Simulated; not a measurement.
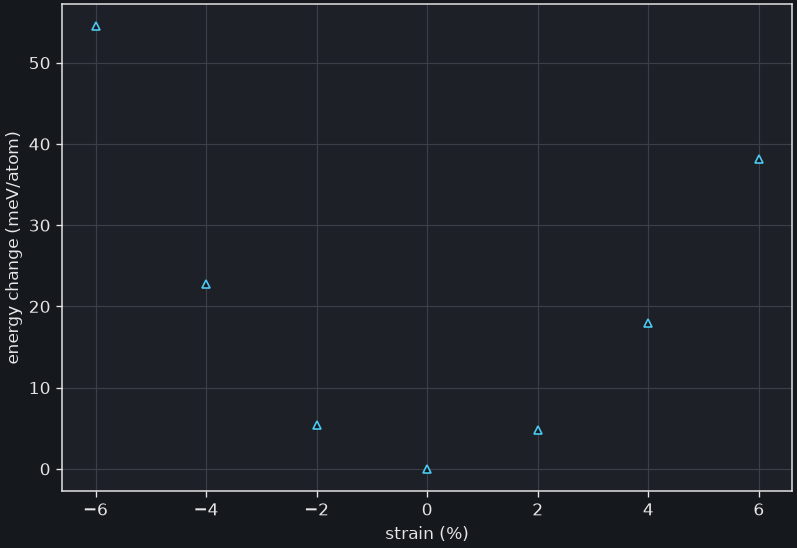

The picture above shows the energy change against strain for WS₂, space group P6_3/mmc (No. 194).

Cell as given: a = 3.188 Å, b = 3.188 Å, c = 14.871 Å, α = 90.00°, β = 90.00°, γ = 120.00°; 6 atoms.

Calculation: energy, stress and cell of a relaxed crystal along a series of strains, atoms and what the cell freedom names relaxed within the symmetry; plane waves with PAW datasets, Γ-centred k mesh; energies extrapolated to zero smearing. Level: PBE, no spin polarisation.

```json
{"setting": "wave cutoff", "value": "420 eV"}
{"setting": "k mesh", "value": "12×12×2"}
{"setting": "occupations", "value": "Gaussian"}
{"setting": "smearing width", "value": "0.02 eV"}
{"setting": "strain kind", "value": "uniaxial along a"}
{"setting": "cell freedom", "value": "lengths b and c free, angles held"}
```

### Does the undistorted structure sit at the bottom of the curve?

Yes: the energy rises on both sides of the starting structure, which is therefore a minimum along this path.

Limits of the calculation: weakly bound, no dispersion correction.

Wall-clock times with 6 atoms in the input: PBE single point, 13 s on one thread of Intel Xeon Platinum 8259CL (Skylake/Cascade Lake); PBE cell relaxation (6 runs), 4.7 to 6 min each on one thread of AMD EPYC (Zen 3). Each time covers all that its run computed. The hosts were shared, so the times are rough. The program was a development build.
